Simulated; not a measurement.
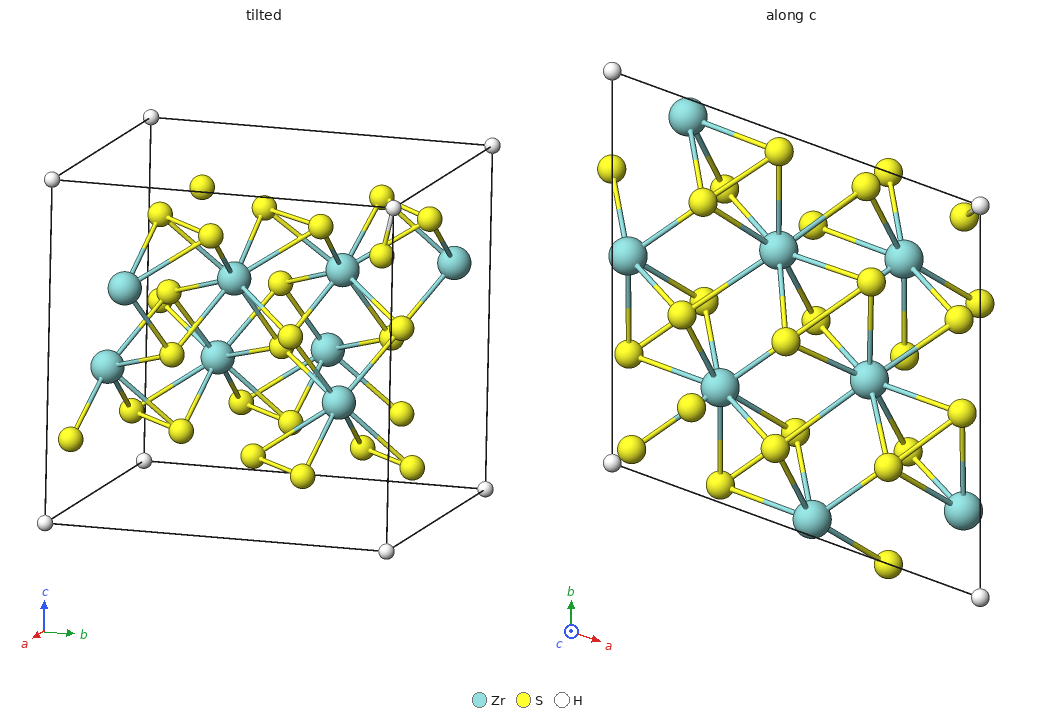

Shown here is a ball-and-stick view of the crystal, taken slightly off an axis and along the c axis. The simulation cell is outlined; an atom on or near a face, edge or corner is repeated at each equivalent position. Cell: a = 8.830 Å, b = 8.830 Å, c = 8.900 Å, α = 94.05°, β = 94.05°, γ = 109.67°.

In words:

The formula is Zr$_{8}$HS$_{24}$. Cell content: 8 Zr, 1 H, 24 S, that is 1 formula unit. The coordination shell of Zr holds eight S at about 2.6 to 2.7 Å. Each H has one S at about 1.4 Å. Some metal-metal contacts may not be counted. The contacts within bonding distance build Zr8HS24 layers parallel to (001).

The model was built from a structure listed in the Materials Project, repeated into a supercell with a point defect put in. The atoms were relaxed in a fixed cell with DFT PBE+D3(BJ), scalar-relativistic, plane waves, PAW.

Time and hardware: the PBE+D3(BJ) relaxation behind this (33 atoms in its input) needed 5.9 min of wall time on 4 threads of Intel Xeon Platinum 8375C (Ice Lake), with a peak memory of 2.3 GiB. The host was shared with other jobs. The program was a development build.
